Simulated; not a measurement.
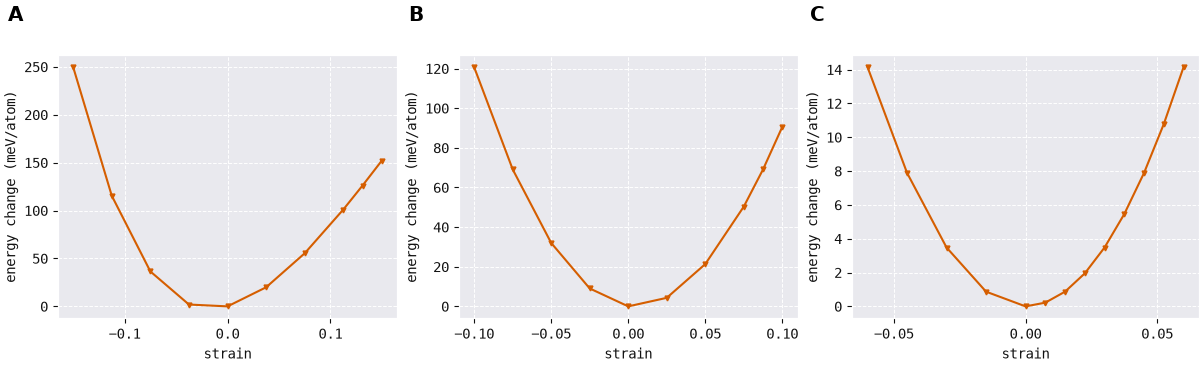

Each panel shows the energy change against strain for one of these solids: Ag, P6_3/mmc (No. 194), 17.8 Å³/atom, strain pattern [0, 0, 1, 0, 0, 0]; Si, Fd-3m (No. 227), 20.0 Å³/atom, strain pattern [0, 0, 1, 0, 0, 0]; TiAl, Pm-3m (No. 221), 16.1 Å³/atom, strain pattern [0, 0, 0, 0, 0, 1].

Calculation: homogeneous strain of a crystal along one Voigt pattern with engineering shear, fractional coordinates fixed, by plane-wave density functional theory with PAW datasets, free energies less that of the undisturbed cell, pressure positive in compression; scalar-relativistic. Level: r2SCAN, no spin polarisation.

Q: Which panel belongs to which solid?

A: A is Ag (energy change from 0 meV/atom to 250 meV/atom); B is Si (energy change from 0 meV/atom to 121 meV/atom); C is TiAl (energy change from 0.00 meV/atom to 14.14 meV/atom).

For Ag, limits of the calculation: reference crystal is not relaxed.

For Si, limits of the calculation: gap closes along the scan on a mesh chosen for the insulator; reference crystal is not relaxed.

For TiAl, limits of the calculation: reference crystal is not relaxed.

Run times: 29 of the runs behind this (r2SCAN single point; inputs of 2 atoms) needed 1.7 to 76 s of wall time each (median 31 s), on one thread of Intel Xeon 6975P-C (Granite Rapids) or Intel Xeon at 2.5 GHz (Skylake/Cascade Lake). The hosts were shared with other jobs. The program was a development build.
